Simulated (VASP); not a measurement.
**CeSi2Ru2: density, localisation and related maps**

```
Ru Si Ce
1.0
     4.17882    0.00000    0.00000
     0.00000    4.17882    0.00000
     0.00000    0.00000    9.77955
Ru Si Ce
4 4 2
Direct
  0.00000 0.50000 0.25000
  0.50000 0.00000 0.75000
  0.50000 0.00000 0.25000
  0.00000 0.50000 0.75000
  0.00000 0.00000 0.36840
  0.50000 0.50000 0.86840
  0.00000 0.00000 0.63160
  0.50000 0.50000 0.13160
  0.00000 0.00000 0.00000
  0.50000 0.50000 0.50000
```

Space group I4/mmm.

The calculation used Kohn-Sham DFT of a periodic cell, PBE, VASP PAW PBE potentials, recommended (VASP 6.6.1).

The density is the valence pseudo-density of a PAW calculation; it isn't the true density close to the nuclei.

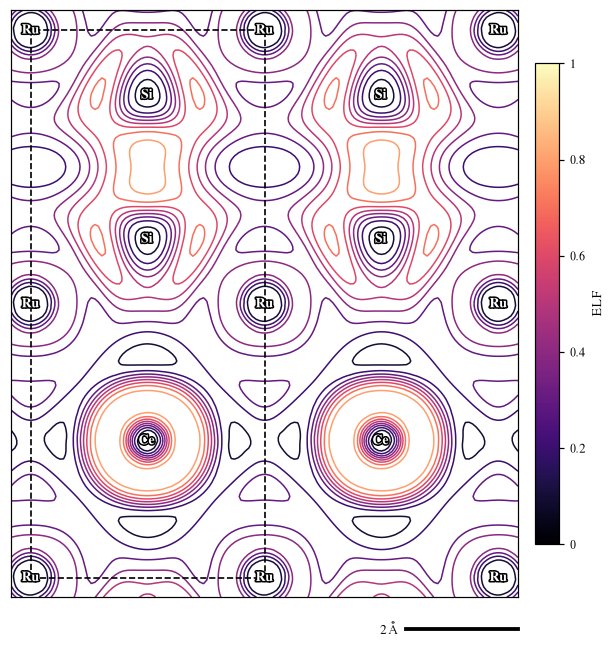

Figure 1. ELF on the (010) plane of the conventional cell.

**Interpret the plot.**

The section cuts through Ru, Si and Ce sites.
Si–Ru (2.39 Å): the ELF peaks at about 0.70 in the valence shell of Si, 0.8 Å from its nucleus, and is about 0.45 at the midpoint.
Si–Si (2.57 Å): the ELF peaks at about 0.85 between the atoms.
Ce–Ru (3.22 Å): the ELF is about 0.20 at the midpoint: no shared electron pair shows on this line.
Ce–Si (3.60 Å): the ELF peaks at about 0.50 in the valence shell of Si, 0.9 Å from its nucleus, and drops to about 0.05 between the two atoms: no localised pair shows between them.
The features right at Ru and Ce lie inside the PAW spheres, where the map follows smoothed inner orbitals and isn't to be read closely.

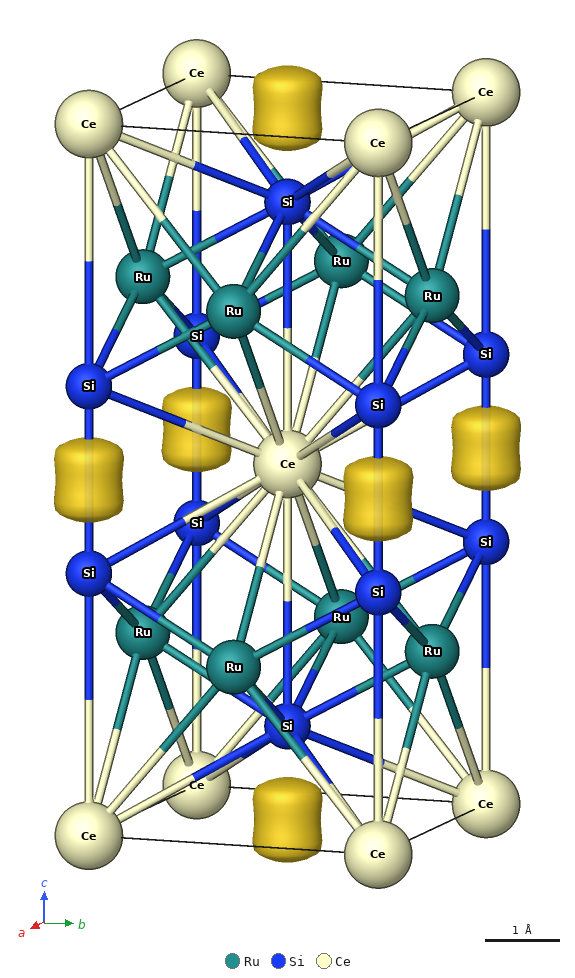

Figure 2. Isosurface of the electron localisation function at 0.75 (yellow), seen slightly off an axis. Only the valence region is drawn (cores and ρ < 0.01 e/Å³ removed). Sticks mark near contacts.

**Describe the localisation domains.**

The surface consists of two regions between bonded Si–Si atoms (shared pairs), counted in one cell of 10 atoms. Regions shared between cells count once.

Timing: the PBE single point behind this (5 atoms in its input) took 89 s of wall time on one MPI rank of Intel Xeon Platinum 8488C (Sapphire Rapids). Launch command: `mpirun -np 1 vasp_std > vasp.out`. The host was shared with other jobs, which can slow a run.
